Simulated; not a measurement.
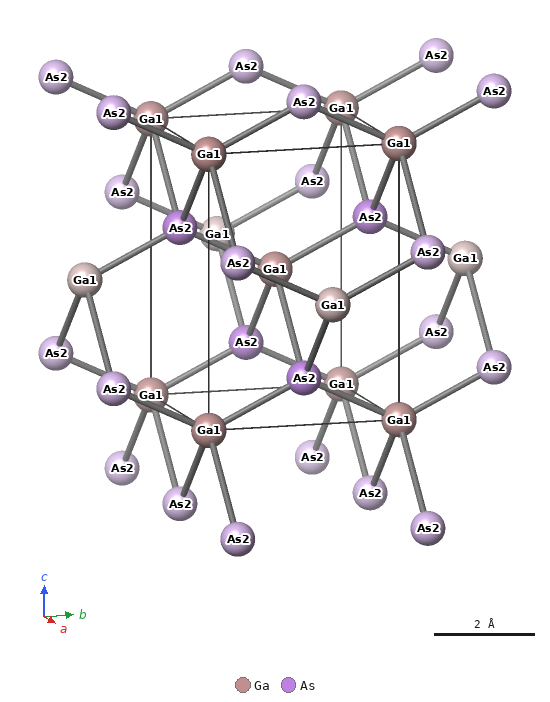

Figure 1. The structure as given in the input (ball-and-stick view of the cell 2 times as large as that of the calculation, set on its symmetry axes, seen slightly off an axis; neighbours outside the cell are drawn fainter; atoms are numbered from 1 in the order of the input).

**What a change does: single-point calculation on GaAs**

System: GaAs (Imm2, 2 atoms in the cell).
Method of run 1: DFT r2SCAN, scalar-relativistic, plane waves, PAW, no spin polarisation.

The structure derives from an entry of the Crystallography Open Database. Text and figures count atoms from 1; the logs count them from 0 in places.

## Input file, run 1
```yaml
crystal:
  lattice:
    - [0.0, 2.82685, 2.82685]
    - [2.82685, 0.0, 2.82685]
    - [2.82685, 2.82685, 0.0]
  atoms:
    - { symbol: Ga, position: [0.0, 0.0, 0.0] }
    - { symbol: As, position: [0.8295938943, 0.6704061057, 0.6704061057] }
basis:
  ecutwfc: 500
kpoints:
  mp_grid: { grid: [8, 8, 8] }
hamiltonian:
  xc: r2scan
scf:
  occupations: { method: gaussian, width: 0.05 }
output:
  forces: true
  stress: true
  eigenvalues: true
```

Launched with:
```bash
dft run input.yaml --threads 1 --pin off --max-ram 2560MiB --backend cpu --events-out ev --progress --plain --runs-dir out
```

Hardware: 1 thread of AMD EPYC (Zen 3), 189 GiB of memory available, shared host.

## Output, shortened to warnings, some set-up lines, iterations and results (run 1)
```
Basis set: ecut = 500 eV, 1139 PW (Γ), exchange–correlation on 120×120×120 points (64 copies of the dense FFT grid, shifted against one another)
Symmetry: 4 space group operations
k-points: 95 of 512 (time reversal used)
Initial density: superposition of atomic densities (neutral atoms: chi_scale 0, normalization atom), corrected by the library's trained network
[...]
SCF iter   1: F=—  HF=-8654.859739 eV  |F-HF|=—  |Δ(HF+E_count)|=         —  Δρ=7.85e-3  dr2=1.10e-2  dr2_τ=5.54e-3  ethr=1.77e-3  ⟨swp⟩=5.9  Hψ=8892  notcnv=0
SCF iter   2: F=—  HF=-8654.869196 eV  |F-HF|=—  |Δ(HF+E_count)|=   9.46e-3  Δρ=2.91e-3  dr2=2.39e-3  dr2_τ=3.43e-5  ethr=3.94e-5  ⟨swp⟩=2.0  Hψ=4180  notcnv=0
SCF iter   3: F=—  HF=-8654.869084 eV  |F-HF|=—  |Δ(HF+E_count)|=   1.12e-4  Δρ=1.67e-3  dr2=4.72e-4  dr2_τ=5.69e-6  ethr=8.53e-6  ⟨swp⟩=2.0  Hψ=2501  notcnv=0
SCF iter   4: F=—  HF=-8654.869131 eV  |F-HF|=—  |Δ(HF+E_count)|=   4.71e-5  Δρ=2.28e-4  dr2=3.33e-5  dr2_τ=7.55e-7  ethr=1.68e-6  ⟨swp⟩=3.0  Hψ=3497  notcnv=0
SCF iter   5: F=—  HF=-8654.869114 eV  |F-HF|=—  |Δ(HF+E_count)|=   1.76e-5  Δρ=6.52e-5  dr2=1.14e-6  dr2_τ=2.31e-8  ethr=1.19e-7  ⟨swp⟩=2.0  Hψ=3041  notcnv=0
SCF iter   6: F=-8654.869115 eV  HF=-8654.869114 eV  |F-HF|=1.28e-7  |Δ(HF+E_count)|=   6.24e-7  Δρ=1.86e-5  dr2=6.73e-8  dr2_τ=1.91e-9  ethr=3.57e-10  ⟨swp⟩=3.5  Hψ=7738  …
SCF 1 converged in 6 iterations: F = -8654.869115 eV  dr2 = 6.73e-8
SCF converged after 6 iterations
Free energy (F): -8654.869115 eV
Harris-Foulkes:  -8654.869114 eV  (|F-HF|=1.28e-7)
Internal energy: -8654.868961 eV  (E = F + TS)
E sigma→0 (E₀):  -8654.869038 eV
Entropy (-TS):   -0.000154 eV (-0.077 meV/atom)
Fermi energy:    8.588773 eV
--- Per-component energies (eV) ---
  E_band       = -335.490737
  E_kinetic    = 219.677251
  E_local      = -3962.165715  (includes V_loc(G=0)·N_el)
  E_nonlocal   = -243.507232
  E_hartree    = 1995.613523
  E_xc         = -137.205202
  E_vxc        = -144.739464  (∫ρ·V_xc dr)
  E_paw        = -3850.860646  (= ΣΔE_a)
  E_vpaw       = -203.552251  (= ΣTr[D̂ρ^β])
  E_aug_tail   = -0.000040  (compensation charges beyond the density's cutoff)
  E_vtau       = 7.569265  (kinetic-family band-sum trace: ∫τ·v_τ [+ j·A + Jᵃ·Aᵃ] dr)
  E_ewald      = -2674.310422
  E_core_change = -2.110478  (= ΣΔE_core)
  E_smearing   = -0.000154  (= −TS)
  E_closure    = -0.000000  (closes the sum)
  Σ components = -8654.869115   (vs F -8654.869115, Δ=0.00e0)
--- Forces (eV/Å), atoms counted from 1 ---
  atom   1  Ga    -3.59406922     0.00000000     0.00000000
  atom   2  As     3.59408913    -0.00000000     0.00000000
  max |Σ_I F_I| component: 1.99e-5 eV/Å
--- Stress (GPa, compression-positive) ---
        1.525701      -0.000000      -0.000000
        0.000000       8.406884     -11.973082
       -0.000000     -11.973082       8.406884
  P = ⅓ Tr σ = 6.1132 GPa (61.132 kbar)
```

The input of run 2 differs as follows (lines with − go, lines with + come):
```diff
-    - { symbol: As, position: [0.8295938943, 0.6704061057, 0.6704061057] }
+    - { symbol: As, position: [0.75, 0.6704061057, 0.75] }
```

How does run 2 compare with run 1?

With the same functional and potentials, run 2 lies 197.2 meV per atom lower. A gap of 0.13 eV opens on the mesh, where run 1 has none. The pressure goes from 6.11 to 3.61 GPa. The largest force goes from 3.594 to 3.445 eV/Å. The SCF takes 7 iterations against 6. The irreducible k-points go from 95 to 150. On the same kind of shared host run 2 took about 1.6 times as long.

## Output, shortened to warnings, some set-up lines, iterations and results (run 2)
```
Basis set: ecut = 500 eV, 1139 PW (Γ), exchange–correlation on 120×120×120 points (64 copies of the dense FFT grid, shifted against one another)
Symmetry: 2 space group operations
k-points: 150 of 512 (time reversal used)
Initial density: superposition of atomic densities (neutral atoms: chi_scale 0, normalization atom), corrected by the library's trained network
[...]
SCF iter   1: F=—  HF=-8655.253743 eV  |F-HF|=—  |Δ(HF+E_count)|=         —  Δρ=7.79e-3  dr2=1.02e-2  dr2_τ=5.09e-3  ethr=1.77e-3  ⟨swp⟩=5.8  Hψ=13822  notcnv=0
SCF iter   2: F=—  HF=-8655.263382 eV  |F-HF|=—  |Δ(HF+E_count)|=   9.64e-3  Δρ=1.83e-3  dr2=1.24e-3  dr2_τ=3.23e-5  ethr=3.64e-5  ⟨swp⟩=2.0  Hψ=6600  notcnv=0
SCF iter   3: F=—  HF=-8655.263329 eV  |F-HF|=—  |Δ(HF+E_count)|=   5.30e-5  Δρ=1.55e-3  dr2=3.77e-4  dr2_τ=3.96e-6  ethr=4.41e-6  ⟨swp⟩=2.0  Hψ=4049  notcnv=0
SCF iter   4: F=—  HF=-8655.263496 eV  |F-HF|=—  |Δ(HF+E_count)|=   1.67e-4  Δρ=3.81e-4  dr2=5.57e-5  dr2_τ=6.57e-7  ethr=1.35e-6  ⟨swp⟩=2.0  Hψ=4644  notcnv=0
SCF iter   5: F=—  HF=-8655.263478 eV  |F-HF|=—  |Δ(HF+E_count)|=   1.73e-5  Δρ=4.45e-5  dr2=4.85e-7  dr2_τ=1.34e-8  ethr=1.99e-7  ⟨swp⟩=2.0  Hψ=4800  notcnv=0
SCF iter   6: F=—  HF=-8655.263478 eV  |F-HF|=—  |Δ(HF+E_count)|=   1.29e-7  Δρ=2.14e-5  dr2=2.01e-7  dr2_τ=3.01e-9  ethr=3.57e-10  ⟨swp⟩=6.6  Hψ=13095  notcnv=0
SCF iter   7: F=-8655.263478 eV  HF=-8655.263478 eV  |F-HF|=1.36e-9  |Δ(HF+E_count)|=   1.00e-8  Δρ=3.62e-6  dr2=4.78e-9  dr2_τ=6.43e-11  ethr=3.57e-10  ⟨swp⟩=4.8  Hψ=10430  …
SCF 1 converged in 7 iterations: F = -8655.263478 eV  dr2 = 4.78e-9
SCF converged after 7 iterations
Free energy (F): -8655.263478 eV
Harris-Foulkes:  -8655.263478 eV  (|F-HF|=1.36e-9)
Internal energy: -8655.263456 eV  (E = F + TS)
E sigma→0 (E₀):  -8655.263467 eV
Entropy (-TS):   -0.000022 eV (-0.011 meV/atom)
Fermi energy:    8.667424 eV
--- Per-component energies (eV) ---
  E_band       = -333.474753
  E_kinetic    = 219.191330
  E_local      = -3942.613748  (includes V_loc(G=0)·N_el)
  E_nonlocal   = -243.209146
  E_hartree    = 1987.255546
  E_xc         = -136.948703
  E_vxc        = -144.384245  (∫ρ·V_xc dr)
  E_paw        = -3851.395925  (= ΣΔE_a)
  E_vpaw       = -204.512316  (= ΣTr[D̂ρ^β])
  E_aug_tail   = -0.000040  (compensation charges beyond the density's cutoff)
  E_vtau       = 7.543713  (kinetic-family band-sum trace: ∫τ·v_τ [+ j·A + Jᵃ·Aᵃ] dr)
  E_ewald      = -2685.432291
  E_core_change = -2.110478  (= ΣΔE_core)
  E_smearing   = -0.000022  (= −TS)
  E_closure    = 0.000000  (closes the sum)
  Σ components = -8655.263478   (vs F -8655.263478, Δ=0.00e0)
--- Forces (eV/Å), atoms counted from 1 ---
  atom   1  Ga    -2.22239748     1.41066420    -2.22239748
  atom   2  As     2.22239103    -1.41066641     2.22239103
  max |Σ_I F_I| component: 6.45e-6 eV/Å
--- Stress (GPa, compression-positive) ---
        2.861756      -6.351388       3.743969
       -6.351388       5.100220      -6.351388
        3.743969      -6.351388       2.861756
  P = ⅓ Tr σ = 3.6079 GPa (36.079 kbar)
```

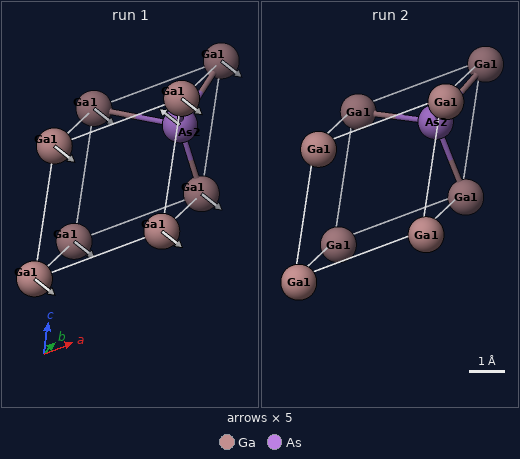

Figure 2. The two input geometries at one scale (ball-and-stick view of the cell of the calculation, seen slightly off an axis). The white arrows on the first give the shifts of the atoms relative to the cell, magnified 5 times. The largest moves, 0.16 Å, are those of Ga1 and As2. Largest moves by element: Ga 0.16 Å, As 0.16 Å. The cell doesn't change. Among the contacts that change: Ga1–As2 2.733 → 2.469 Å.

## The two runs side by side

| quantity | run 1 | run 2 |
| --- | --- | --- |
| outcome | converged | converged |
| free energy per atom (eV) | −4327.4346 | −4327.6317 |
| gap on the mesh (eV) | 0.00 | 0.13 |
| pressure (GPa) | 6.11 | 3.61 |
| largest force (eV/Å) | 3.594 | 3.445 |
| SCF iterations | 6 | 7 |
| irreducible k-points | 95 | 150 |
| plane waves at Γ | 1139 | 1139 |
| wall time (shared host) | 42 s | 66 s |
